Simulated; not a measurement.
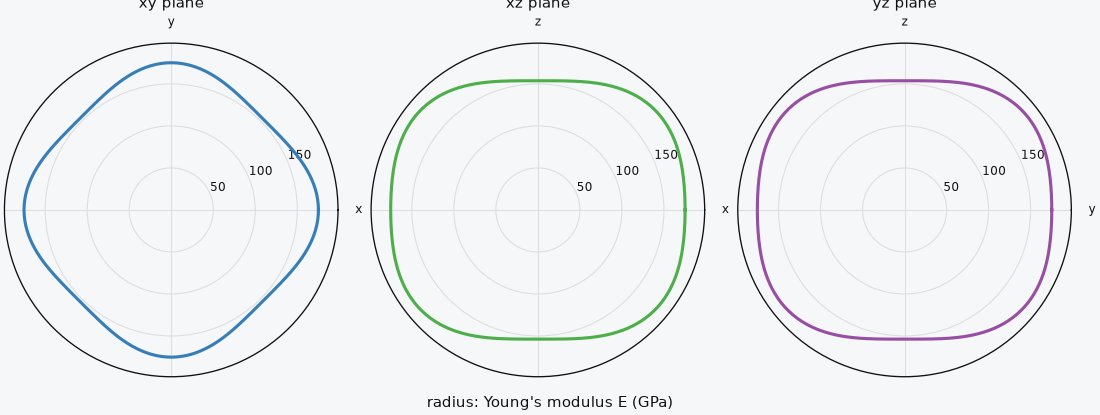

Plotted: Young's modulus as a function of direction in the xy, xz and yz planes for Al₂Cu, space group Fm-3m (No. 225).

Cell as given: a = 3.971 Å, b = 3.971 Å, c = 3.971 Å, α = 120.00°, β = 120.00°, γ = 90.00°; 3 atoms.

Method: elastic stress-strain coefficients at zero temperature from small strains of the given cell, Voigt order xx yy zz yz xz xy, Cartesian axes of the cell vectors; plane waves with PAW datasets, Γ-centred k mesh. Level: PBEsol, no spin polarisation.

- wave cutoff: 420 eV
- k mesh: 14×14×14
- occupations: Fermi–Dirac
- smearing width: 0.15 eV
- ions: relaxed
- strain amplitude: 0.005

This calculation gives: bulk modulus 133.9 GPa, shear modulus 66.5 GPa, least Young's modulus over all directions 153.8 GPa and largest 183.8 GPa.

Now the cell is compressed by 14.2 % in volume, to 12.67 Å³/atom. The second calculation uses k mesh 16×16×16. Predict the effect.

The bulk modulus rises from 133.9 to 239.0 GPa (+78 %), the shear modulus rises from 66.5 to 85.5 GPa (+29 %), the least Young's modulus over all directions rises from 153.8 to 220.9 GPa (+44 %) and the largest rises from 183.8 to 234.7 GPa (+28 %). The shift of the bulk modulus amounts to a pressure derivative K′ = −d ln K/d ln V of 3.78.

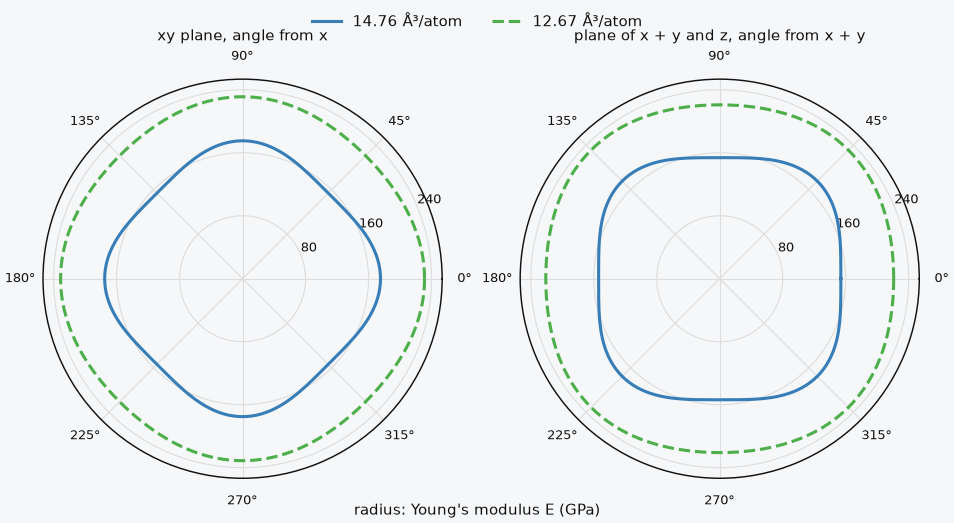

The two results together.

For both, limits of the calculation: metal sensitive to the k mesh.

Time and hardware: of two timed runs behind this (PBEsol elastic-constant; inputs of 3 atoms), the shorter took 3.6 min of wall time and the longer 3.9 min, on one thread of Intel Xeon Platinum 8375C (Ice Lake). Launch command: `dft run input.yaml --threads 1 --pin off --max-ram 3072MiB --backend cpu --events-out ev --progress --plain --runs-dir out`. The hosts were shared with other jobs. The program was a development build.
